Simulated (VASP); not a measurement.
## A series of single points on YB2

System: YB2 (P6/mmm, 3 atoms in the cell).
Method: Kohn-Sham DFT of a periodic cell, PBE, VASP PAW PBE potentials, recommended, no spin polarisation (VASP 6.6.1).

The 7 runs differ only in the geometry, by an even scaling of the cell at fixed fractional positions. The structure derives from an entry of the Crystallography Open Database.

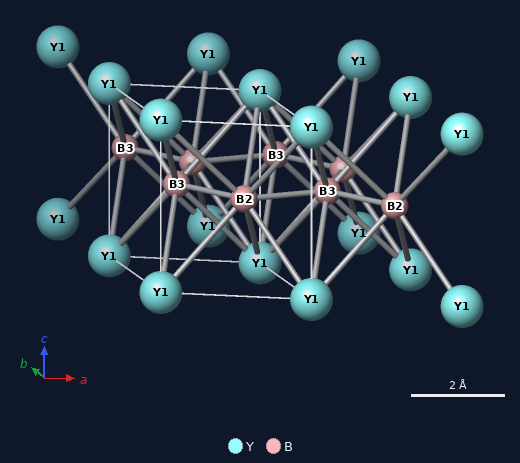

Figure 1. The structure of run 4 (ball-and-stick view of the cell of the calculation, repeated 2 × 2 × 1, seen slightly off an axis; atoms are numbered from 1 in the order of the input).

## INCAR of run 4
```
ALGO = Normal ; EDIFF = 1E-7
ENCUT = 520 ; GGA = PE
ISIF = 2 ; ISMEAR = -1
LASPH = T ; LCHARG = T
LELF = T ; LREAL = F
LVHAR = T ; LWAVE = F
NBANDS = 16 ; NELM = 100
PREC = Accurate ; SIGMA = 0.05
```

## KPOINTS of run 4
```
k-points
0
Gamma
  9 9 7
```

## POSCAR of run 4
```
YB2
1.0
    3.3042000000      0.0000000000      0.0000000000
   -1.6521000000      2.8615211392      0.0000000000
    0.0000000000      0.0000000000      3.8465000000
Y B
1 2
Direct
    0.0000000000      0.0000000000      0.0000000000
    0.6666666667      0.3333333333      0.5000000000
    0.3333333333      0.6666666667      0.5000000000
```

Command:
```bash
cat potpaw_PBE.64/Y_sv/POTCAR potpaw_PBE.64/B/POTCAR > POTCAR
mpirun -np 1 vasp_std > vasp.out
```

Run 2 has the same physical settings and fractional positions; its lattice vectors (Å) are:
```
   3.259543    0.000000    0.000000
  -1.629772    2.822847    0.000000
   0.000000    0.000000    3.794514
```

## Results, with one run withheld

```csv
run,volume per atom (Å³),"free energy per atom, from the lowest run given (meV)",pressure (GPa)
1,11.396,22.29,10.81
2,11.638,?,?
3,11.880,1.80,2.88
4,12.123,0.00,−0.54
5,12.365,3.13,−3.64
6,12.608,10.73,−6.45
7,12.850,22.39,−9.01
```

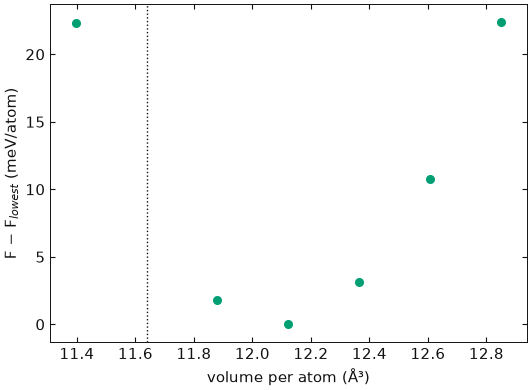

Figure 2. Free energy per atom of the runs given; the dotted line marks run 2.

Estimate the energy of run 2 from the others.

A cubic polynomial in V^(−2/3) (the Birch–Murnaghan form), fitted to the 6 runs given, misses them by at most 0.01 meV per atom. With x = V^(−2/3) − 0.18882 Å⁻², it reads F = 0.37057 − 818.97 x + 3.8846e+05 x² − 86110 x³ (meV per atom). At run 2 it gives 9.05 meV per atom, and the run itself gives 9.04. The slope of the fit gives a pressure −dF/dV of 6.71 GPa there, and the run prints 6.65 GPa. The two needn't agree exactly: the fit is approximate, and the printed stress carries an error of its own. The fit has its minimum at 12.086 Å³ per atom, where V d²F/dV² gives 165 GPa. Cell shape and fractional positions are held, so this is the stiffness under even scaling; the relaxed bulk modulus wasn't computed.

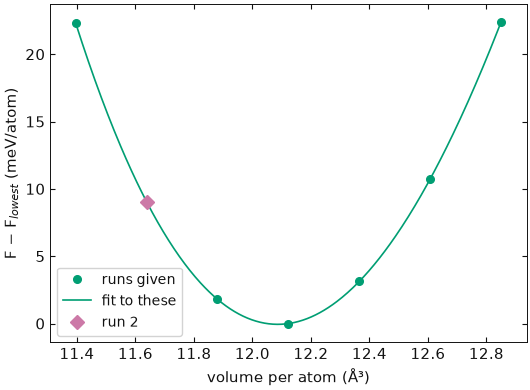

Figure 3. The fit and the withheld run.

## OSZICAR and lines of OUTCAR (run 2)
```
N       E                     dE             d eps       ncg     rms          rms(c)
DAV:   1     0.409792284649E+02    0.40979E+02   -0.81727E+03  1536   0.100E+03
DAV:   2    -0.216407880275E+02   -0.62620E+02   -0.59009E+02  2056   0.213E+02
DAV:   3    -0.236426342804E+02   -0.20018E+01   -0.19920E+01  2176   0.292E+01
DAV:   4    -0.236795201667E+02   -0.36886E-01   -0.36880E-01  1856   0.359E+00
DAV:   5    -0.236804539148E+02   -0.93375E-03   -0.93373E-03  2144   0.409E-01    0.373E+01
DAV:   6    -0.216498198721E+02    0.20306E+01   -0.31637E+00  1968   0.104E+01    0.302E+01
DAV:   7    -0.216019050301E+02    0.47915E-01   -0.10719E+00  2312   0.620E+00    0.127E+01
DAV:   8    -0.215800445477E+02    0.21860E-01   -0.38153E-01  1864   0.405E+00    0.208E+00
DAV:   9    -0.215587620097E+02    0.21283E-01   -0.55498E-02  1880   0.155E+00    0.247E-01
DAV:  10    -0.215587342157E+02    0.27794E-04   -0.25430E-03  1800   0.405E-01    0.234E-01
DAV:  11    -0.215586941159E+02    0.40100E-04   -0.27669E-04  1952   0.122E-01    0.285E-02
DAV:  12    -0.215586917498E+02    0.23661E-05   -0.10948E-05  1840   0.247E-02    0.808E-03
DAV:  13    -0.215586912956E+02    0.45419E-06   -0.16170E-06  2504   0.770E-03    0.511E-03
DAV:  14    -0.215586912580E+02    0.37601E-07   -0.19424E-07  1648   0.278E-03
   1 F= -.21558691E+02 E0= -.21554488E+02  d E =-.840568E-02
[... from OUTCAR:]
  free energy    TOTEN  =       -21.55869126 eV
  energy without entropy =      -21.55028558  energy(sigma->0) =      -21.55448842
 E-fermi :   5.2216     XC(G=0): -11.6729     alpha+bet :-15.1016
  free  energy   TOTEN  =       -21.5586912580 eV
  energy  without entropy=      -21.5502855810  energy(sigma->0) =      -21.55448842
```

Wall time of the runs with 3 atoms in the input: PBE equation of state (6 runs), 38 to 68 s each; PBE single point, 60 s. They ran on one MPI rank of AMD EPYC 7R43 (Zen 3). This isn't a like-for-like benchmark. The hosts were shared with other jobs, which can slow a run.
